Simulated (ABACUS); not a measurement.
**A series of single points on PtS2**

System: PtS2 (3 atoms in the cell).
Method: Kohn-Sham DFT of a periodic cell, PBE, PseudoDojo NC SR 0.4.1 PBE standard, no spin polarisation (ABACUS 3.10.1).

The 7 runs differ only in the geometry, by an even scaling of the cell at fixed fractional positions. The structure derives from an entry of the Crystallography Open Database.

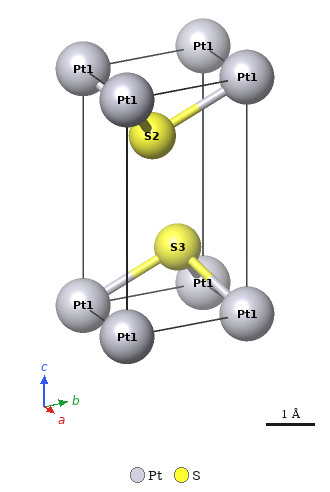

Figure 1. The structure of run 4 (ball-and-stick view of the cell of the calculation, seen slightly off an axis; atoms are numbered from 1 in the order of the input).

**The input of run 4**
```
INPUT_PARAMETERS
suffix              PtS2
calculation         scf
basis_type          lcao
pseudo_dir          ./
orbital_dir         ./
symmetry            1
dft_functional      pbe
ecutwfc             100
pseudo_rcut         10
nspin               1
nbands              19
ks_solver           genelpa
smearing_method     fd
smearing_sigma      0.00367493
scf_thr             1e-07
scf_nmax            100
mixing_type         broyden
mixing_beta         0.7
cal_force           1
cal_stress          1
out_mul             1
```

**File STRU of run 4**
```
ATOMIC_SPECIES
Pt 195.0840 Pt.upf
S 32.0600 S.upf

NUMERICAL_ORBITAL
Pt_confined-atom_7au_4s3p3d1f.orb
S_confined-atom_7au_3s3p2d1f.orb

LATTICE_CONSTANT
1.8897261246

LATTICE_VECTORS
3.5432000000 0.0000000000 0.0000000000
-1.7716000000 3.0685012107 0.0000000000
0.0000000000 0.0000000000 5.0388000000

ATOMIC_POSITIONS
Direct

Pt
0.0
1
0.0000000000 0.0000000000 0.0000000000 1 1 1

S
0.0
2
0.6666666667 0.3333333333 0.7730000000 1 1 1
0.3333333333 0.6666666667 0.2270000000 1 1 1
```

**File KPT of run 4**
```
K_POINTS
0
Gamma
9 9 5 0 0 0
```

Command:
```bash
OMP_NUM_THREADS=1 mpirun -np 4 abacus > log
```

Lattice vectors (Å) and fractional positions of run 4:
```
   3.543200    0.000000    0.000000
  -1.771600    3.068501    0.000000
   0.000000    0.000000    5.038800
Pt  0.000000  0.000000  0.000000
S   0.666667  0.333333  0.773000
S   0.333333  0.666667  0.227000
```

Run 3 differs from it as follows:
```diff
-3.5432000000 0.0000000000 0.0000000000
--1.7716000000 3.0685012107 0.0000000000
-0.0000000000 0.0000000000 5.0388000000
+3.5194194177 0.0000000000 0.0000000000
+-1.7597097089 3.0479066223 0.0000000000
+0.0000000000 0.0000000000 5.0049815314
```

**Results, with one run withheld**

```tsv
run	volume per atom (Å³)	free energy per atom, from the lowest run given (meV)	pressure (GPa)	gap on the mesh (eV)
1	17.165	174.76	24.95	1.07
2	17.531	123.38	20.23	1.04
3	17.896	?	?	?
4	18.261	50.12	12.19	1.00
5	18.626	26.32	8.78	0.98
6	18.992	9.89	5.72	0.96
7	19.357	0.00	2.97	0.94
```

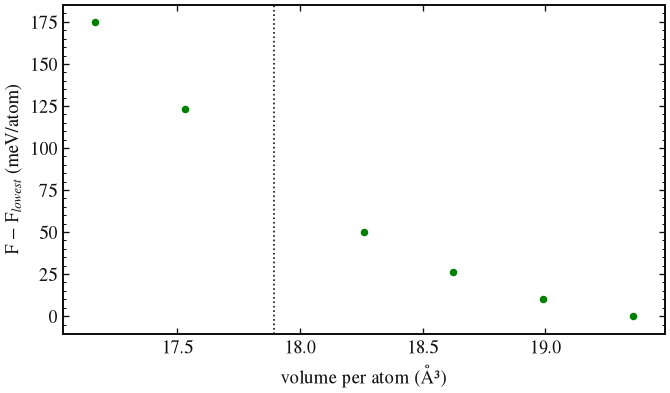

Figure 2. Free energy per atom of the runs given; the dotted line marks run 3.

What should run 3 give?

A cubic polynomial in V^(−2/3) (the Birch–Murnaghan form), fitted to the 6 runs given, misses them by at most 0.06 meV per atom. With x = V^(−2/3) − 0.14403 Å⁻², it reads F = 47.65 + 14115 x + 9.8194e+05 x² + 2.1364e+06 x³ (meV per atom). At run 3 it gives 82.20 meV per atom, and the run itself gives 82.18. The slope of the fit gives a pressure −dF/dV of 15.99 GPa there, and the run prints 15.99 GPa. The fit has no minimum inside this range. The gap on the mesh goes, without turning, from 1.07 eV in run 1 to 0.94 eV in run 7; run 3 has 1.02 eV. These are gaps of this functional on this mesh, which can miss the band edges; they aren't the measured gap.

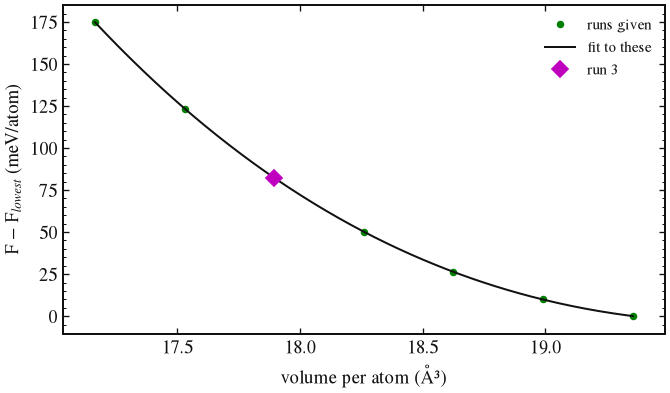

Figure 3. The fit and the withheld run.

**Some lines of the output (run 3)**
```
[...]
 E_Fermi        0.8782246602         11.9488595022
 E_Fermi        0.8743669113         11.8963721364
 E_Fermi        0.8748580720         11.9030547207
 E_Fermi        0.8748949509         11.9035564834
 E_Fermi        0.8749617449         11.9044652633
 E_Fermi        0.8749593918         11.9044332474
 E_Fermi        0.8749607199         11.9044513168
 E_Fermi        0.8749607676         11.9044519658
 E_KS(sigma->0) -305.3811635942      -4154.9238867509
 E_Fermi        0.8749607808         11.9044521455
 final etot is -4154.9238887 eV
 EFERMI = 11.904452146 eV
 TOTAL-PRESSURE: 159.921111 KBAR
 !FINAL_ETOT_IS -4154.9238886546327194 eV
```

Notes: Points of doubt noted for this run: home made orbitals. Spin–orbit coupling is left out, which matters for Pt.

Wall-clock times with 3 atoms in the input: PBE single point, 12 s; PBE equation of state (6 runs), 12 to 13 s each. They ran on 4 MPI ranks of AMD EPYC 7B13 (Zen 3). This isn't a like-for-like benchmark. The hosts were shared with other jobs.
